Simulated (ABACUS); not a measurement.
# A series of single points on TiRh

System: TiRh (2 atoms in the cell).
Method: Kohn-Sham DFT of a periodic cell, PBE, PseudoDojo NC SR 0.4.1 PBE standard, no spin polarisation (ABACUS 3.10.1).

The 7 runs differ only in the geometry, by an even scaling of the cell at fixed fractional positions. The structure derives from an entry of the Crystallography Open Database.

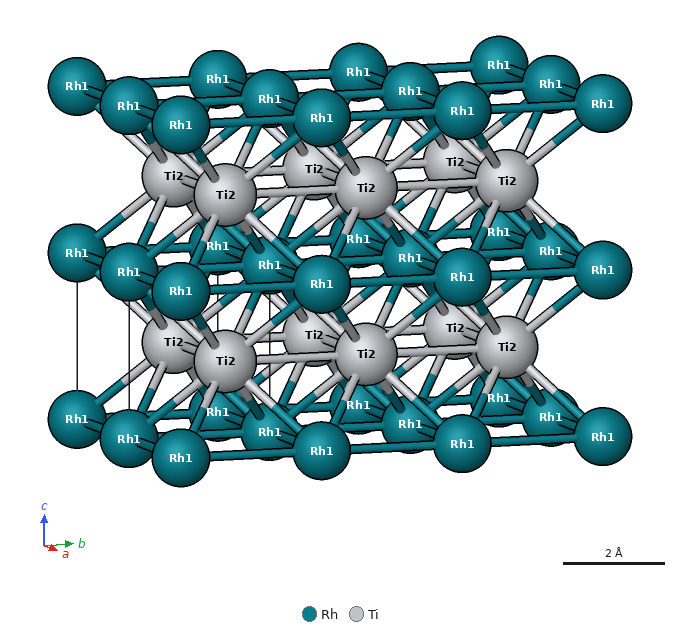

Figure 1. The structure of run 4 (ball-and-stick view of the cell of the calculation, repeated 2 × 3 × 2, seen slightly off an axis; atoms are numbered from 1 in the order of the input).

## Input of run 4
```
INPUT_PARAMETERS
suffix              TiRh
calculation         scf
basis_type          pw
pseudo_dir          ./
symmetry            1
dft_functional      pbe
ecutwfc             89
pseudo_rcut         10
nspin               1
nbands              19
ks_solver           dav
smearing_method     fd
smearing_sigma      0.00367493
scf_thr             1e-08
scf_nmax            100
mixing_type         broyden
mixing_beta         0.7
cal_force           1
cal_stress          1
kpar                4
```

## File STRU of run 4
```
ATOMIC_SPECIES
Rh 102.9055 Rh.upf
Ti 47.8670 Ti.upf

LATTICE_CONSTANT
1.8897261246

LATTICE_VECTORS
2.9880000000 0.0000000000 0.0000000000
0.0000000000 2.9880000000 0.0000000000
0.0000000000 0.0000000000 3.3500000000

ATOMIC_POSITIONS
Direct

Rh
0.0
1
0.0000000000 0.0000000000 0.0000000000 1 1 1

Ti
0.0
1
0.5000000000 0.5000000000 0.5000000000 1 1 1
```

## File KPT of run 4
```
K_POINTS
0
Gamma
9 9 8 0 0 0
```

Command:
```bash
OMP_NUM_THREADS=1 mpirun -np 4 abacus > log
```

Run 3 differs from it as follows:
```diff
-2.9880000000 0.0000000000 0.0000000000
-0.0000000000 2.9880000000 0.0000000000
-0.0000000000 0.0000000000 3.3500000000
+2.9679457045 0.0000000000 0.0000000000
+0.0000000000 2.9679457045 0.0000000000
+0.0000000000 0.0000000000 3.3275161011
```

## Results, with one run withheld

```csv
run,volume per atom (Å³),"free energy per atom, from the lowest run given (meV)",pressure (GPa)
1,14.057,40.47,14.37
2,14.356,18.35,9.32
3,14.656,?,?
4,14.955,0.00,0.72
5,15.254,2.04,−2.93
6,15.553,10.53,−6.20
7,15.852,24.83,−9.15
```

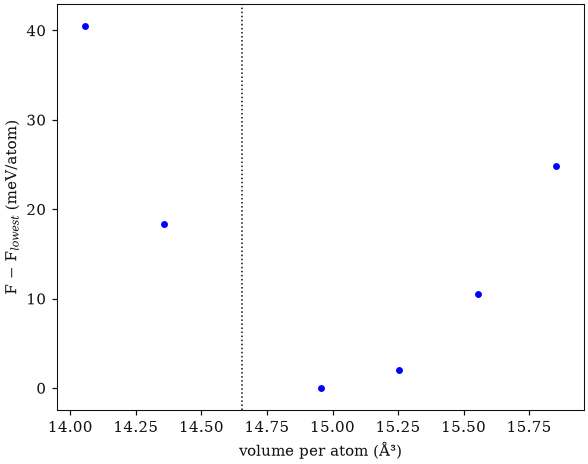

Figure 2. Free energy per atom of the runs given; the dotted line marks run 3.

Fit the runs given and predict run 3.

A cubic polynomial in V^(−2/3) (the Birch–Murnaghan form), fitted to the 6 runs given, misses them by at most 0.01 meV per atom. With x = V^(−2/3) − 0.16455 Å⁻², it reads F = −0.10175 + 360.89 x + 7.3917e+05 x² + 9.3578e+05 x³ (meV per atom). At run 3 it gives 5.14 meV per atom, and the run itself gives 5.16. The slope of the fit gives a pressure −dF/dV of 4.83 GPa there, and the run prints 4.80 GPa. The fit has its minimum at 15.015 Å³ per atom, where V d²F/dV² gives 189 GPa. Cell shape and fractional positions are held, so this is the stiffness under even scaling; the relaxed bulk modulus wasn't computed.

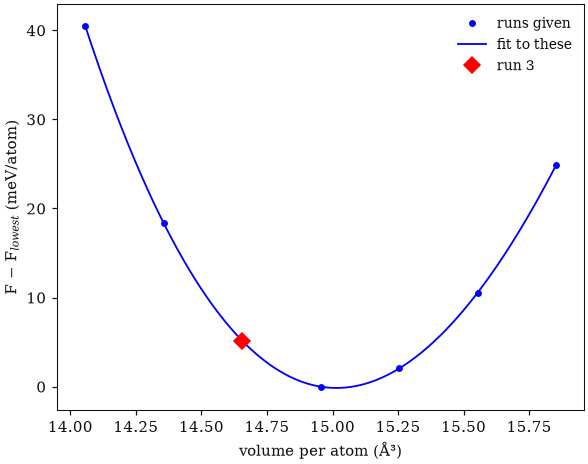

Figure 3. The fit and the withheld run.

## Some lines of the output (run 3)
```
[...]
 E_Fermi        1.4011167646         19.0631715614
 E_Fermi        1.3901251163         18.9136225141
 E_Fermi        1.4064986699         19.1363961406
 E_Fermi        1.4013814420         19.0667726833
 E_Fermi        1.4016923019         19.0710021481
 E_Fermi        1.4017758156         19.0721384103
 E_Fermi        1.4016858024         19.0709137184
 E_Fermi        1.4017196540         19.0713742925
 E_KS(sigma->0) -353.3963966158      -4808.2046466430
 E_Fermi        1.4017254661         19.0714533702
 final etot is -4808.2148675 eV
 EFERMI = 19.07145337 eV
 TOTAL-PRESSURE: 47.952487 KBAR
 !FINAL_ETOT_IS -4808.2148675342332353 eV
```

Cost: 7 timed runs behind this (PBE equation of state; inputs of 2 atoms) took 23 to 24 s of wall time each (median 24 s), on 4 MPI ranks of Intel Xeon Platinum 8259CL (Skylake/Cascade Lake). The hosts were shared with other jobs, which can slow a run.
